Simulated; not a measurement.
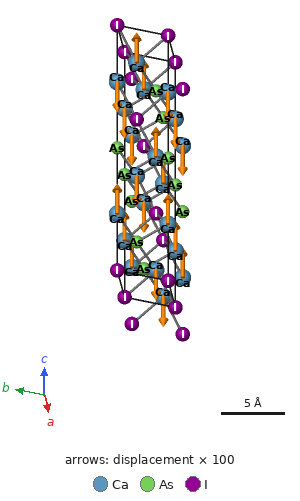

A relaxation of solid Ca₂AsI (set up in R-3m). The starting structure is drawn; orange arrows show the displacements (the part carried along by the change of the cell is left out), magnified 100 times.

A ball-and-stick model of the conventional cell (3 times the calculation's cell), repeated 2 × 1 × 1 with one cell outlined, seen from a free direction. Lengths and directions refer to the drawn axes.

Method: DFT PBE+D3(BJ), scalar-relativistic, plane waves, PAW; settings changed.

The input:
```yaml
crystal:
  lattice:
    - [2.1999771334, 1.2701573902, 7.5033480813]
    - [-2.1999771334, 1.2701573902, 7.5033480813]
    - [0.0, -2.5403147804, 7.5033480813]
  atoms:
    - { symbol: Ca, position: [0.2309613505, 0.2309613505, 0.2309613505] }
    - { symbol: Ca, position: [0.7690386495, 0.7690386495, 0.7690386495] }
    - { symbol: As, position: [0.5, 0.5, 0.5] }
    - { symbol: I, position: [0.0, 0.0, 0.0] }
basis:
  ecutwfc: 420
kpoints:
  mp_grid: { grid: [9, 9, 9] }
hamiltonian:
  xc: pbe
  dispersion: d3bj
scf:
  occupations: { method: gaussian, width: 0.02 }
output:
  forces: true
  eigenvalues: true
  stress: true
relax:
  adjacent_minimum: "off"
  f_tol: 0.005
  max_steps: 50
  cell: { stress_tol: 0.05 }
```

Run as
```bash
dft run input.yaml --threads 1 --pin off --max-ram 2560MiB --backend cpu --events-out ev --progress --plain --runs-dir out
```

**Atoms of which element are displaced furthest, and by how much?**

Calcium: up to 0.028 Å, against 0.000 Å for iodine.

**Describe the change and its energy.**

Over 3 accepted moves (5 points after the start) the energy falls by 10.0 meV per atom. Largest force component: 0.0037 eV/Å at the start, 0.001 eV/Å at the end. Pressure: −1.74 GPa at the start and 0.00 GPa at the end. The line search rejected the trial step at point 2 of the run, counted from 0. At 1 point the geometry stayed and the basis and grid were re-selected for the new cell (energy shift of 0.1 meV per atom at most each time). The largest moves relative to the cell, 0.028 Å, are those of Ca1 and Ca2. Ca2 goes along −c. I and As stay in place. The volume changes by −5.5 %, with a = b 4.400 → 4.328 Å (−1.6 %), c 22.510 → 21.977 Å (−2.4 %). Among the contacts that change: Ca1–I4 3.430 → 3.344 Å, Ca1–As3 2.924 → 2.884 Å. The space group stays R-3m (No. 166). The run took 2.6 min on 1 thread of Arm Neoverse V1 (shared host), peak memory 0.57 GiB.
